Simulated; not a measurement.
# Ag: one change and its effect

System: Ag (2 atoms in the cell).
Method of run A: DFT PBE, scalar-relativistic, plane waves, PAW, no spin polarisation.

The structure was made by swapping elements on the sites of another compound; it need not be a known phase. Text and figures count atoms from 1; the logs count them from 0 in places.

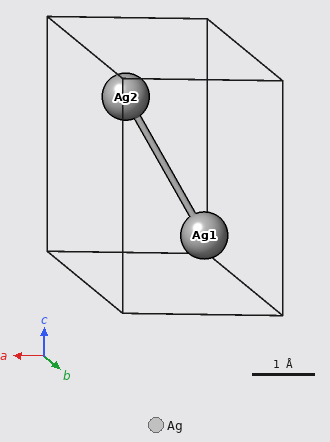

**Figure 1.** The structure as given in the input (ball-and-stick view of the cell of the calculation, seen at an oblique angle; atoms are numbered from 1 in the order of the input). Near neighbours in the crystal (not all of them lie inside the picture): Ag has 12 Ag at 2.59 Å.

### Input file, run A
```yaml
crystal:
  lattice:
    - [2.5871888412, 0.0, 0.0]
    - [-1.2935944206, 2.2405712609, 0.0]
    - [0.0, 0.0, 4.2221291925]
  atoms:
    - { symbol: Ag, position: [0.3333333333, 0.6666666667, 0.25] }
    - { symbol: Ag, position: [0.6666666667, 0.3333333333, 0.75] }
basis:
  ecutwfc: 420
kpoints:
  mp_grid: { grid: [9, 9, 4] }
hamiltonian:
  xc: pbe
scf:
  occupations: { method: gaussian, width: 0.1 }
output:
  forces: true
  stress: true
  eigenvalues: true
```

Command:
```bash
dft run input.yaml --threads 1 --pin off --max-ram 1331MiB --backend cpu --events-out ev --progress --plain --runs-dir out
```

Hardware: 1 thread of an Arm (aarch64) CPU, shared host.

### Output, shortened to warnings, some set-up lines, iterations and results (run A)
```
Basis set: ecut = 420 eV, 465 PW (Γ), exchange–correlation on 36×36×60 points (8 copies of the dense FFT grid, shifted against one another)
Symmetry: 24 space group operations
k-points: 36 of 324
Initial density: superposition of atomic densities (neutral atoms: chi_scale 0, normalization atom), corrected by the library's trained network
[...]
SCF iter   1: F=—  HF=-15178.759755 eV  |F-HF|=—  |Δ(HF+E_count)|=         —  Δρ=2.69e-3  dr2=8.85e-4  ethr=1.77e-3  ⟨swp⟩=4.2  Hψ=3059  notcnv=0
SCF iter   2: F=—  HF=-15178.759690 eV  |F-HF|=—  |Δ(HF+E_count)|=   6.43e-5  Δρ=1.13e-3  dr2=6.50e-5  ethr=2.33e-6  ⟨swp⟩=2.0  Hψ=1512  notcnv=0
SCF iter   3: F=—  HF=-15178.759672 eV  |F-HF|=—  |Δ(HF+E_count)|=   1.88e-5  Δρ=4.54e-4  dr2=1.00e-5  ethr=1.71e-7  ⟨swp⟩=2.5  Hψ=1452  notcnv=0
SCF iter   4: F=—  HF=-15178.759677 eV  |F-HF|=—  |Δ(HF+E_count)|=   5.73e-6  Δρ=2.74e-5  dr2=1.12e-7  ethr=2.63e-8  ⟨swp⟩=2.0  Hψ=1178  notcnv=0
SCF iter   5: F=-15178.759677 eV  HF=-15178.759677 eV  |F-HF|=1.42e-10  |Δ(HF+E_count)|=   2.74e-8  Δρ=1.68e-6  dr2=1.91e-10  ethr=2.94e-10  ⟨swp⟩=2.1  Hψ=1250  notcnv=0
SCF iter   6: F=-15178.759677 eV  HF=-15178.759677 eV  |F-HF|=3.64e-12  |Δ(HF+E_count)|=  3.42e-10  Δρ=1.34e-7  dr2=1.40e-12  ethr=1.00e-12  ⟨swp⟩=1.7  Hψ=2542  notcnv=0
SCF 1 converged in 6 iterations: F = -15178.759677 eV  dr2 = 1.40e-12
SCF converged after 6 iterations
Free energy (F): -15178.759677 eV
Harris-Foulkes:  -15178.759677 eV  (|F-HF|=3.64e-12)
Internal energy: -15178.753872 eV  (E = F + TS)
E sigma→0 (E₀):  -15178.756775 eV
Entropy (-TS):   -0.005805 eV (-2.903 meV/atom)
Fermi energy:    26.502626 eV
--- Per-component energies (eV) ---
  E_band       = -171.280174
  E_kinetic    = 1071.483375
  E_local      = -3326.373326  (includes V_loc(G=0)·N_el)
  E_nonlocal   = 158.455450
  E_hartree    = 1613.428345
  E_xc         = -377.195195
  E_vxc        = -480.148520  (∫ρ·V_xc dr)
  E_paw        = -7803.492742  (= ΣΔE_a)
  E_vpaw       = -821.554547  (= ΣTr[D̂ρ^β])
  E_aug_tail   = 0.000650  (compensation charges beyond the density's cutoff)
  E_ewald      = -6515.060430
  E_smearing   = -0.005805  (= −TS)
  E_closure    = -0.000000  (closes the sum)
  Σ components = -15178.759677   (vs F -15178.759677, Δ=0.00e0)
--- Forces (eV/Å), atoms counted from 1 ---
  atom   1  Ag    -0.00000000     0.00000000    -0.00000000
  atom   2  Ag     0.00000000    -0.00000000     0.00000000
  max |Σ_I F_I| component: 4.63e-18 eV/Å
--- Stress (GPa, compression-positive) ---
       99.485966      -0.000000      -0.000000
       -0.000000      99.485966      -0.000000
       -0.000000      -0.000000     101.906805
  P = ⅓ Tr σ = 100.2929 GPa (1002.929 kbar)
```

Run B used a changed input.

### The two runs side by side

| quantity | run A | run B |
| --- | --- | --- |
| outcome | converged | converged |
| free energy per atom (eV) | −7589.3798 | −7589.3744 |
| energy per atom, smearing taken to zero (eV) | −7589.3784 | −7589.3735 |
| gap on the mesh (eV) | 0.00 | 0.00 |
| pressure (GPa) | 100.29 | 100.45 |
| largest force (eV/Å) | 0.000 | 0.000 |
| SCF iterations | 6 | 6 |
| irreducible k-points | 36 | 222 |
| plane waves at Γ | 465 | 465 |
| wall time (shared host) | 1.2 s | 5.6 s |

Which change of the input explains these differences?

The change (lines with − go, lines with + come):
```diff
-  mp_grid: { grid: [9, 9, 4] }
+  mp_grid: { grid: [18, 18, 10] }
```

The free energy of run B is 5.4 meV per atom higher, which measures how much it depends on this numerical setting. The pressure goes from 100.29 to 100.45 GPa. The number of SCF iterations is the same. The irreducible k-points go from 36 to 222.

### Output, shortened to warnings, some set-up lines, iterations and results (run B)
```
Basis set: ecut = 420 eV, 465 PW (Γ), exchange–correlation on 36×36×60 points (8 copies of the dense FFT grid, shifted against one another)
Symmetry: 24 space group operations
k-points: 222 of 3240
Initial density: superposition of atomic densities (neutral atoms: chi_scale 0, normalization atom), corrected by the library's trained network
[...]
SCF iter   1: F=—  HF=-15178.748816 eV  |F-HF|=—  |Δ(HF+E_count)|=         —  Δρ=2.42e-3  dr2=6.28e-4  ethr=1.77e-3  ⟨swp⟩=4.2  Hψ=18772  notcnv=0
SCF iter   2: F=—  HF=-15178.748899 eV  |F-HF|=—  |Δ(HF+E_count)|=   8.30e-5  Δρ=1.34e-3  dr2=1.67e-4  ethr=1.65e-6  ⟨swp⟩=2.0  Hψ=9300  notcnv=0
SCF iter   3: F=—  HF=-15178.748913 eV  |F-HF|=—  |Δ(HF+E_count)|=   1.31e-5  Δρ=1.75e-4  dr2=4.86e-6  ethr=4.40e-7  ⟨swp⟩=2.0  Hψ=7264  notcnv=0
SCF iter   4: F=—  HF=-15178.748893 eV  |F-HF|=—  |Δ(HF+E_count)|=   1.93e-5  Δρ=2.94e-5  dr2=6.86e-8  ethr=1.28e-8  ⟨swp⟩=2.0  Hψ=7569  notcnv=0
SCF iter   5: F=-15178.748893 eV  HF=-15178.748893 eV  |F-HF|=5.84e-10  |Δ(HF+E_count)|=   3.47e-8  Δρ=2.24e-6  dr2=6.74e-10  ethr=1.81e-10  ⟨swp⟩=2.3  Hψ=8469  notcnv=0
SCF iter   6: F=-15178.748893 eV  HF=-15178.748893 eV  |F-HF|=1.27e-11  |Δ(HF+E_count)|=  3.04e-10  Δρ=4.28e-7  dr2=1.94e-11  ethr=1.77e-12  ⟨swp⟩=1.6  Hψ=14023  notcnv=0
SCF 1 converged in 6 iterations: F = -15178.748893 eV  dr2 = 1.94e-11
SCF converged after 6 iterations
Free energy (F): -15178.748893 eV
Harris-Foulkes:  -15178.748893 eV  (|F-HF|=1.27e-11)
Internal energy: -15178.745279 eV  (E = F + TS)
E sigma→0 (E₀):  -15178.747086 eV
Entropy (-TS):   -0.003615 eV (-1.807 meV/atom)
Fermi energy:    26.502259 eV
--- Per-component energies (eV) ---
  E_band       = -171.135299
  E_kinetic    = 1071.509495
  E_local      = -3326.575945  (includes V_loc(G=0)·N_el)
  E_nonlocal   = 158.525050
  E_hartree    = 1613.587528
  E_xc         = -377.180040
  E_vxc        = -480.128042  (∫ρ·V_xc dr)
  E_paw        = -7803.551588  (= ΣΔE_a)
  E_vpaw       = -821.641874  (= ΣTr[D̂ρ^β])
  E_aug_tail   = 0.000650  (compensation charges beyond the density's cutoff)
  E_ewald      = -6515.060430
  E_smearing   = -0.003615  (= −TS)
  E_closure    = 0.000000  (closes the sum)
  Σ components = -15178.748893   (vs F -15178.748893, Δ=0.00e0)
--- Forces (eV/Å), atoms counted from 1 ---
  atom   1  Ag     0.00000000     0.00000000    -0.00000000
  atom   2  Ag    -0.00000000    -0.00000000     0.00000000
  max |Σ_I F_I| component: 1.16e-18 eV/Å
--- Stress (GPa, compression-positive) ---
      100.108549       0.000000      -0.000000
        0.000000     100.108549      -0.000000
       -0.000000      -0.000000     101.130591
  P = ⅓ Tr σ = 100.4492 GPa (1004.492 kbar)
```

For both runs: The cell is under a pressure of 100 GPa at this level, so it is not at its equilibrium volume.
